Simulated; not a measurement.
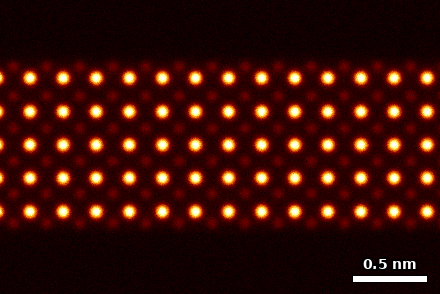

Cross-section of a slab, seen along a direction in its plane, the normal pointing up. Simulated incoherent Z contrast: every atom adds Z^1.7 spread by a probe of 0.63 Å full width; channelling and multiple scattering are left out. The probe carries 25 % of its weight in a tail 2.5 times as wide. The display is stretched by a gamma of 0.8; percentages refer to the linear signal. Shot noise was added. Model: the geometry relaxed in a fixed cell with DFT PBEsol, scalar-relativistic, plane waves, PAW. The model holds O and Zn.

### How many atomic planes does the slab have, and what do they hold from top to bottom?

11 planes (atoms within 0.35 Å in height count as one plane):

```
plane  content  depth below the top plane (Å)
    1        O                            0.0
    2       Zn                            0.8
    3        O                            2.0
    4       Zn                            3.1
    5        O                            4.3
    6       Zn                            5.4
    7        O                            6.5
    8       Zn                            7.7
    9        O                            8.7
   10       Zn                           10.0
   11        O                           10.8
```

### How thick is it, and how does it end on either side?

The outermost planes are 10.8 Å apart. The upper face ends in O and the lower in O, so the sequence of planes is the same from both sides.

The model is a (100) slab of ZnO (F-43m) with overall composition Zn5O6.

Timing: the PBEsol relaxation behind this (11 atoms in its input) took 8.3 min of wall time on one thread (processor not recorded). The program was a development build.
